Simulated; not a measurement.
## Single-point calculation of Ir

The run: single-point calculation of Ir (Fd-3m, 2 atoms in the cell). Method and program: DFT PBEsol, scalar-relativistic, plane waves, PAW, no spin polarisation.

The structure was made by swapping elements on the sites of another compound; it need not be a known phase. It belongs to a series of runs on one base structure; here: Ge -> Ir on all its sites. Figures and captions count atoms from 1; the log counts them from 0 in places.

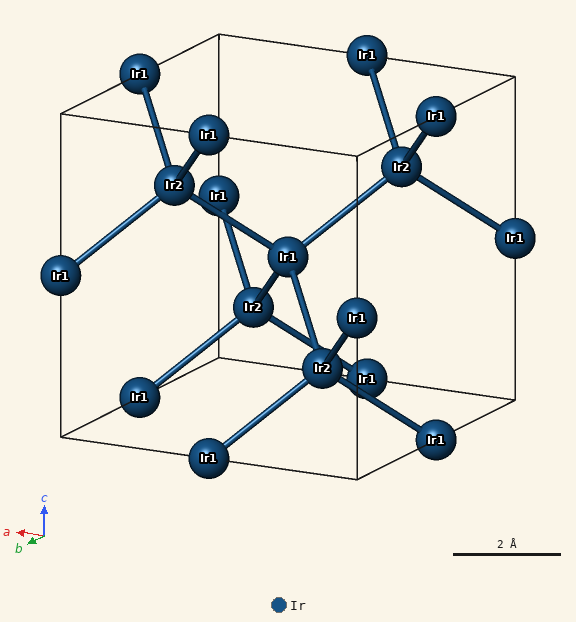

The input geometry (ball-and-stick view of the cell 4 times as large as that of the calculation, set on its symmetry axes, seen at an oblique angle; atoms are numbered from 1 in the order of the input). Near neighbours in the crystal (not all of them lie inside the picture): Ir has 4 Ir at 2.74 Å.

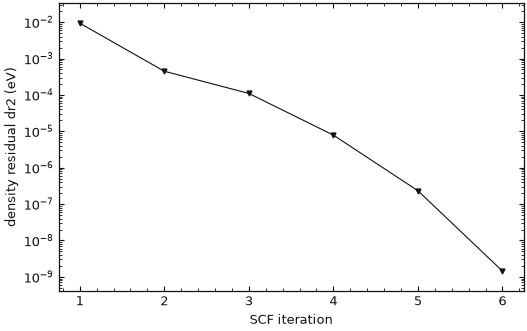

Convergence of the self-consistent field: density residual dr2 against the SCF iteration. The residual falls at every step.

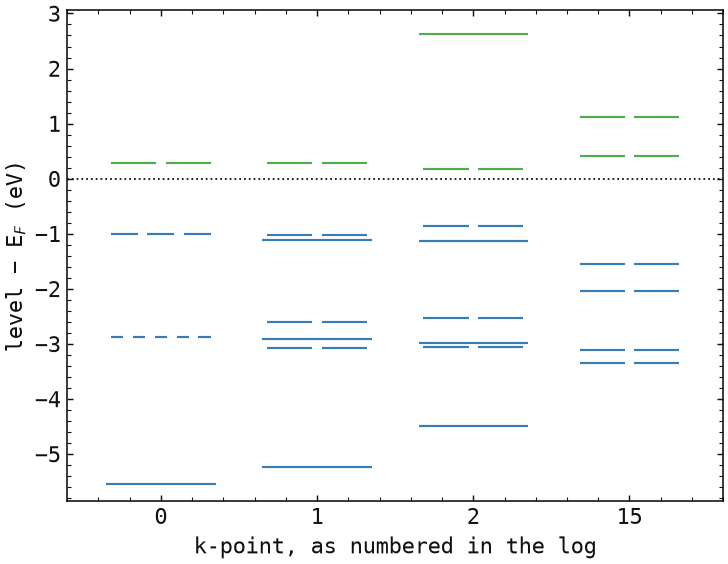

Kohn–Sham levels near the Fermi level (dotted) at the few k-points that the log prints; levels within 0.02 eV of each other stand side by side. The system is metallic on the full mesh.

The input and output of the run follow.

Input file:
```yaml
crystal:
  lattice:
    - [0.0, 3.1616717743, 3.1616717743]
    - [3.1616717743, 0.0, 3.1616717743]
    - [3.1616717743, 3.1616717743, 0.0]
  atoms:
    - { symbol: Ir, position: [0.5, 0.5, 0.5] }
    - { symbol: Ir, position: [0.75, 0.75, 0.75] }
basis:
  ecutwfc: 420
kpoints:
  mp_grid: { grid: [6, 6, 6] }
hamiltonian:
  xc: pbesol
scf:
  occupations: { method: gaussian, width: 0.1 }
output:
  forces: true
  stress: true
  eigenvalues: true
```

Launch command:
```bash
dft run input.yaml --threads 1 --pin off --max-ram 2560MiB --backend cpu --events-out ev --progress --plain --runs-dir out
```

What the program printed:
```
Engine: dft, aarch64-unknown-linux-gnu
Pseudopotentials: kind: paw
Pseudopotential: Ir, paw, valence charge 17, recommended cutoff 420 eV (normal), Ir.paw
Functional definition: PBEsol
  exchange = pbesol_x
  correlation = pbesol_c
Crystal: 2 atoms, lattice volume = 63.209 Å³
Basis set: ecut = 420 eV, 1243 PW (Γ), exchange–correlation on 60×60×60 points (8 copies of the dense FFT grid, shifted against one another)
Bands: 21, of which v1, the nominal top of the filled ones, is band 17 counted from 1 (16 counted from 0)
Symmetry: 48 space group operations
Space group: Fd-3m (ITA 227), of the structure as read, at distance tolerance 4.0e-5 Å
k-points: 16 of 216
Non-local potential: Ir, projectors of the file, l = 0: 3, l = 1: 2, l = 2: 2, l = 3: 1
PAW form: soft (Blöchl's): semilocal exchange-correlation on the pseudo side does not see the compensation charge
PAW frozen core: Ir, regenerated for the run's functional, and the local potential with it (the file was generated under x = pbe(κ = 0.804, μ = 0.2195149727645171), c = pbe(β = 0.06672455060314922))
PAW one-centre angular grid: Ir, 590 points (default); XC on 64 Gauss nodes
Initial density: superposition of atomic densities (neutral atoms: chi_scale 0, normalization atom), corrected by the library's trained network
Initial wavefunctions: pseudopotential atomic-orbital guess
Functional: x = pbesol(κ = 0.804, μ = 0.12345679012345678), c = pbesol(β = 0.046)
SCF iter   1: F=—  HF=-23592.609414 eV  |F-HF|=—  |Δ(HF+E_count)|=         —  Δρ=4.54e-3  dr2=9.39e-3  ethr=1.77e-3  ⟨swp⟩=5.6  Hψ=1376  notcnv=0
preconditioner: auto → LDOS  [metal: Δε(μ)=0.063 eV  Ē_g=4.233 eV  σ=0.100 eV  W_gap=0.33  n_scr=14 (ndim 8)  ℏωp=19.8 eV  f_vac=0.134  D(μ)=4.40/eV (n_scr^D=58)  β→1.0]
SCF iter   2: F=—  HF=-23592.610528 eV  |F-HF|=—  |Δ(HF+E_count)|=   1.11e-3  Δρ=1.03e-3  dr2=4.48e-4  ethr=2.76e-5  ⟨swp⟩=2.0  Hψ=610  notcnv=0
SCF iter   3: F=—  HF=-23592.610630 eV  |F-HF|=—  |Δ(HF+E_count)|=   1.02e-4  Δρ=3.96e-4  dr2=1.10e-4  ethr=1.32e-6  ⟨swp⟩=2.1  Hψ=592  notcnv=0
SCF iter   4: F=—  HF=-23592.610606 eV  |F-HF|=—  |Δ(HF+E_count)|=   2.35e-5  Δρ=1.01e-4  dr2=7.86e-6  ethr=3.24e-7  ⟨swp⟩=2.1  Hψ=474  notcnv=0
SCF iter   5: F=—  HF=-23592.610607 eV  |F-HF|=—  |Δ(HF+E_count)|=   5.19e-7  Δρ=1.68e-5  dr2=2.33e-7  ethr=2.31e-8  ⟨swp⟩=2.0  Hψ=468  notcnv=0
SCF iter   6: F=-23592.610607 eV  HF=-23592.610607 eV  |F-HF|=7.60e-10  |Δ(HF+E_count)|=   2.91e-8  Δρ=1.39e-6  dr2=1.44e-9  ethr=2.94e-10  ⟨swp⟩=4.1  Hψ=1108  notcnv=0
SCF 1 converged in 6 iterations: F = -23592.610607 eV  dr2 = 1.44e-9
  greatest PAW one-centre occupation: 1.000 electrons in one spin orbital (limit 2), on the Ir atom at site 1 (counted from 0), in its partial waves of l = 0
SCF converged after 6 iterations
Free energy (F): -23592.610607 eV
Harris-Foulkes:  -23592.610607 eV  (|F-HF|=7.60e-10)
Internal energy: -23592.588129 eV  (E = F + TS)
E sigma→0 (E₀):  -23592.599368 eV
Entropy (-TS):   -0.022478 eV (-11.239 meV/atom)
Fermi energy:    8.222770 eV
--- Per-component energies (eV) ---
  E_band       = -715.067533
  E_kinetic    = 1225.041673
  E_local      = -4417.762926  (includes V_loc(G=0)·N_el)
  E_nonlocal   = 155.163184
  E_hartree    = 1686.791951
  E_xc         = -520.051060
  E_vxc        = -582.155082  (∫ρ·V_xc dr)
  E_paw        = -18177.160263  (= ΣΔE_a)
  E_vpaw       = -468.941323  (= ΣTr[D̂ρ^β])
  E_aug_tail   = 0.000115  (compensation charges beyond the density's cutoff)
  E_ewald      = -3545.141373
  E_core_change = 0.530570  (= ΣΔE_core)
  E_smearing   = -0.022478  (= −TS)
  E_closure    = -0.000000  (closes the sum)
  Σ components = -23592.610607   (vs F -23592.610607, Δ=0.00e0)
--- Forces (eV/Å), atoms counted from 1 ---
  atom   1  Ir     0.00000000    -0.00000000     0.00000000
  atom   2  Ir     0.00000000     0.00000000     0.00000000
  max |Σ_I F_I| component: 0.00e0 eV/Å
--- Stress (GPa, compression-positive) ---
      -29.478860       0.000000       0.000000
        0.000000     -29.478860      -0.000000
        0.000000      -0.000000     -29.478860
  P = ⅓ Tr σ = -29.4789 GPa (-294.789 kbar)
--- Band table (eV; the first three rows and the last of 16) ---
  k-point 0: bands = ["-83.7856", "-83.7479", "-40.6421", "-40.6421", "-40.6421", "-40.4453", "-40.4453", "-40.4453", "2.6753", "5.3405", "5.3405", "5.3453", "5.3453", "5.3453", "7.2189", "7.2189", "7.2189", "8.5139", "8.5139", "16.7024", "17.5223"]
  k-point 1: bands = ["-83.7838", "-83.7498", "-40.6466", "-40.6466", "-40.6388", "-40.4491", "-40.4408", "-40.4408", "2.9878", "5.1498", "5.1498", "5.3111", "5.6251", "5.6251", "7.1032", "7.2073", "7.2073", "8.5019", "8.5019", "14.0162", "16.5450"]
  k-point 2: bands = ["-83.7793", "-83.7543", "-40.6551", "-40.6551", "-40.6316", "-40.4570", "-40.4322", "-40.4322", "3.7292", "5.1604", "5.1604", "5.2459", "5.6934", "5.6934", "7.0851", "7.3669", "7.3669", "8.4052", "8.4052", "10.8426", "15.3655"]
  k-point 15: bands = ["-83.7668", "-83.7668", "-40.6762", "-40.6762", "-40.5446", "-40.5446", "-40.4112", "-40.4112", "4.8750", "4.8750", "5.1118", "5.1118", "6.1919", "6.1919", "6.6762", "6.6762", "8.6336", "8.6336", "9.3490", "9.3490", "11.3285"]
```

Summary:

```tsv
quantity	value
outcome	converged
space group (tolerance 0.01 Å)	Fd-3m (227)
electrons treated	34
free energy	−23592.6106 eV
Fermi energy	8.223 eV
gap on the k-point mesh	none (metallic)
pressure	−29.48 GPa
largest force (length of the vector)	under 0.001 eV/Å
hardware	1 thread of Arm Neoverse V2, 24 GiB of memory available, shared host
wall time	1 s
peak memory	0.29 GiB
```

Spin–orbit coupling is left out, which matters for Ir. The cell is under a tension of 29 GPa at this level, so it is not at its volume of zero pressure.
